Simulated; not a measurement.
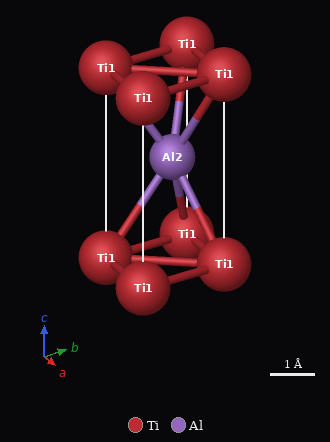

The input geometry of the first run (ball-and-stick view of the cell of the calculation, seen slightly off an axis; atoms are numbered from 1 in the order of the input).

**TiAl: one change and its effect**

System: TiAl (2 atoms in the cell).
Method of the first run: Kohn-Sham DFT of a periodic cell, PBEsol, built-in PAW, no spin polarisation.

The structure derives from a Materials Project entry. Text and figures count atoms from 1; the logs count them from 0 in places.

Input, the first run:
```yaml
crystal:
  lattice:
    - [2.8087302532, 0.0, 0.0]
    - [-1.4043651265, 2.4324317516, 0.0]
    - [0.0, 0.0, 4.5825851222]
  atoms:
    - { symbol: Ti, position: [0.0, 0.0, 0.0] }
    - { symbol: Al, position: [0.3333333333, 0.6666666667, 0.5] }
hamiltonian:
  xc: pbesol
  pseudopotentials: { kind: paw }
kpoints:
  mp_grid: { grid: [11, 11, 6] }
scf:
  occupations: { method: fermi_dirac, width: 0.05 }
output:
  forces: true
  stress: true
  eigenvalues: true
```

Launched with:
```bash
dft run input.yaml --threads 2 --pin off --max-ram 5632MiB --backend cpu --events-out ev --progress --plain --runs-dir out
```

Hardware: 2 threads of Arm Neoverse V2, 24 GiB of memory available, shared host.

Output, shortened to warnings, some set-up lines, iterations and results (the first run):
```
Basis set: ecut = 420 eV, 615 PW (Γ), exchange–correlation on 40×40×64 points (8 copies of the dense FFT grid, shifted against one another)
Symmetry: 12 space group operations
k-points: 64 of 726 (time reversal used)
Initial density: superposition of atomic densities (neutral atoms: chi_scale 0, normalization atom), corrected by the library's trained network
[...]
SCF iter   1: F=—  HF=-2998.951485 eV  |F-HF|=—  |Δ(HF+E_count)|=         —  Δρ=1.05e-2  dr2=5.31e-2  ethr=1.77e-3  ⟨swp⟩=5.0  Hψ=3943  notcnv=0
SCF iter   2: F=—  HF=-2998.946008 eV  |F-HF|=—  |Δ(HF+E_count)|=   5.48e-3  Δρ=6.84e-3  dr2=2.75e-2  ethr=3.54e-4  ⟨swp⟩=2.0  Hψ=1525  notcnv=0  defer=2
SCF iter   3: F=—  HF=-2998.941394 eV  |F-HF|=—  |Δ(HF+E_count)|=   4.61e-3  Δρ=1.28e-3  dr2=9.86e-4  ethr=1.83e-4  ⟨swp⟩=2.0  Hψ=1133  notcnv=0  defer=3
SCF iter   4: F=—  HF=-2998.941135 eV  |F-HF|=—  |Δ(HF+E_count)|=   2.59e-4  Δρ=3.26e-4  dr2=1.39e-5  ethr=6.57e-6  ⟨swp⟩=2.3  Hψ=1054  notcnv=0  defer=3
SCF iter   5: F=—  HF=-2998.941096 eV  |F-HF|=—  |Δ(HF+E_count)|=   3.89e-5  Δρ=4.73e-5  dr2=4.48e-7  ethr=9.29e-8  ⟨swp⟩=2.1  Hψ=1174  notcnv=0  defer=3
SCF iter   6: F=-2998.941096 eV  HF=-2998.941096 eV  |F-HF|=1.03e-9  |Δ(HF+E_count)|=   5.77e-8  Δρ=6.11e-6  dr2=4.61e-9  ethr=6.67e-10  ⟨swp⟩=5.0  Hψ=3151  notcnv=0
SCF 1 converged in 6 iterations: F = -2998.941096 eV  dr2 = 4.61e-9
SCF converged after 6 iterations
Free energy (F): -2998.941096 eV
Harris-Foulkes:  -2998.941096 eV  (|F-HF|=1.03e-9)
Internal energy: -2998.919085 eV  (E = F + TS)
E sigma→0 (E₀):  -2998.930090 eV
Entropy (-TS):   -0.022011 eV (-11.005 meV/atom)
Fermi energy:    11.155042 eV
--- Per-component energies (eV) ---
  E_band       = -157.153417
  E_kinetic    = 297.890369
  E_local      = -1128.696321  (includes V_loc(G=0)·N_el)
  E_nonlocal   = 20.251183
  E_hartree    = 490.108853
  E_xc         = -137.216900
  E_vxc        = -152.108394  (∫ρ·V_xc dr)
  E_paw        = -1477.717205  (= ΣΔE_a)
  E_vpaw       = -174.707092  (= ΣTr[D̂ρ^β])
  E_aug_tail   = 0.000117  (compensation charges beyond the density's cutoff)
  E_ewald      = -1063.697703
  E_core_change = 0.158523  (= ΣΔE_core)
  E_smearing   = -0.022011  (= −TS)
  E_closure    = 0.000000  (closes the sum)
  Σ components = -2998.941096   (vs F -2998.941096, Δ=0.00e0)
--- Forces (eV/Å), atoms counted from 1 ---
  atom   1  Ti     0.00000000    -0.00000000     0.00000000
  atom   2  Al     0.00000000    -0.00000000    -0.00000000
  max |Σ_I F_I| component: 7.57e-17 eV/Å
--- Stress (GPa, compression-positive) ---
        4.329167       0.000000       0.000000
        0.000000       4.329167      -0.000000
        0.000000      -0.000000       3.905595
  P = ⅓ Tr σ = 4.1880 GPa (41.880 kbar)
```

The second run used a changed input.

The two runs side by side:

| quantity | the first run | the second run |
| --- | --- | --- |
| outcome | converged | converged |
| free energy per atom (eV) | −1499.4705 | −1481.8479 |
| energy per atom, smearing taken to zero (eV) | −1499.4650 | −1481.8425 |
| gap on the mesh (eV) | 0.00 | 0.00 |
| pressure (GPa) | 4.19 | 0.45 |
| largest force (eV/Å) | 0.000 | 0.000 |
| SCF iterations | 6 | 6 |
| irreducible k-points | 64 | 64 |
| plane waves at Γ | 615 | 615 |
| wall time (shared host) | 1.1 s | 1.1 s |

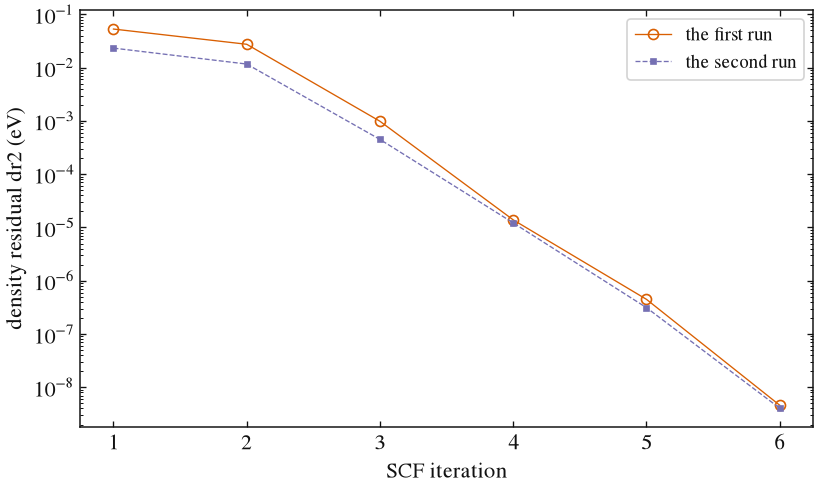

Convergence of the two runs: density residual dr2 against the SCF iteration. The first run takes 6 iterations in all, and the second run takes 6.

Which change of the input explains these differences?

The change (lines with − go, lines with + come):
```diff
-  xc: pbesol
+  xc: lda
```

The total energies belong to different methods, so their difference says nothing on which is more stable or more accurate. The pressure goes from 4.19 to 0.45 GPa. The functional changes from PBEsol to LDA. Along LDA, PBEsol, PBE and RPBE the binding weakens and the preferred volume grows, so the same cell is under more pressure with the later ones. The number of SCF iterations is the same.

Output, shortened to warnings, some set-up lines, iterations and results (the second run):
```
Basis set: ecut = 420 eV, 615 PW (Γ)
Symmetry: 12 space group operations
k-points: 64 of 726 (time reversal used)
Initial density: superposition of atomic densities (neutral atoms: chi_scale 0, normalization atom), corrected by the library's trained network
[...]
SCF iter   1: F=—  HF=-2963.700685 eV  |F-HF|=—  |Δ(HF+E_count)|=         —  Δρ=7.83e-3  dr2=2.33e-2  ethr=1.77e-3  ⟨swp⟩=5.0  Hψ=3961  notcnv=0
SCF iter   2: F=—  HF=-2963.698057 eV  |F-HF|=—  |Δ(HF+E_count)|=   2.63e-3  Δρ=4.89e-3  dr2=1.17e-2  ethr=1.55e-4  ⟨swp⟩=1.8  Hψ=1392  notcnv=0
SCF iter   3: F=—  HF=-2963.696008 eV  |F-HF|=—  |Δ(HF+E_count)|=   2.05e-3  Δρ=8.99e-4  dr2=4.50e-4  ethr=7.80e-5  ⟨swp⟩=2.1  Hψ=1135  notcnv=0
SCF iter   4: F=—  HF=-2963.695882 eV  |F-HF|=—  |Δ(HF+E_count)|=   1.26e-4  Δρ=2.22e-4  dr2=1.22e-5  ethr=3.00e-6  ⟨swp⟩=2.4  Hψ=1077  notcnv=0
SCF iter   5: F=—  HF=-2963.695879 eV  |F-HF|=—  |Δ(HF+E_count)|=   3.11e-6  Δρ=3.96e-5  dr2=3.13e-7  ethr=8.11e-8  ⟨swp⟩=2.6  Hψ=1251  notcnv=0
SCF iter   6: F=-2963.695879 eV  HF=-2963.695879 eV  |F-HF|=1.42e-10  |Δ(HF+E_count)|=   4.72e-9  Δρ=4.50e-6  dr2=4.05e-9  ethr=6.67e-10  ⟨swp⟩=4.5  Hψ=2627  notcnv=0
SCF 1 converged in 6 iterations: F = -2963.695879 eV  dr2 = 4.05e-9
SCF converged after 6 iterations
Free energy (F): -2963.695879 eV
Harris-Foulkes:  -2963.695879 eV  (|F-HF|=1.42e-10)
Internal energy: -2963.674175 eV  (E = F + TS)
E sigma→0 (E₀):  -2963.685027 eV
Entropy (-TS):   -0.021704 eV (-10.852 meV/atom)
Fermi energy:    10.999196 eV
--- Per-component energies (eV) ---
  E_band       = -158.077973
  E_kinetic    = 297.905439
  E_local      = -1133.002544  (includes V_loc(G=0)·N_el)
  E_nonlocal   = 23.555271
  E_hartree    = 490.997954
  E_xc         = -137.019720
  E_vxc        = -152.239990  (∫ρ·V_xc dr)
  E_paw        = -1442.794641  (= ΣΔE_a)
  E_vpaw       = -176.292768  (= ΣTr[D̂ρ^β])
  E_aug_tail   = 0.000103  (compensation charges beyond the density's cutoff)
  E_ewald      = -1063.697703
  E_core_change = 0.381667  (= ΣΔE_core)
  E_smearing   = -0.021704  (= −TS)
  E_closure    = -0.000000  (closes the sum)
  Σ components = -2963.695879   (vs F -2963.695879, Δ=0.00e0)
--- Forces (eV/Å), atoms counted from 1 ---
  atom   1  Ti     0.00000000    -0.00000000     0.00000000
  atom   2  Al     0.00000000    -0.00000000    -0.00000000
  max |Σ_I F_I| component: 8.38e-17 eV/Å
--- Stress (GPa, compression-positive) ---
        0.471734       0.000000       0.000000
        0.000000       0.471734      -0.000000
        0.000000      -0.000000       0.398463
  P = ⅓ Tr σ = 0.4473 GPa (4.473 kbar)
```
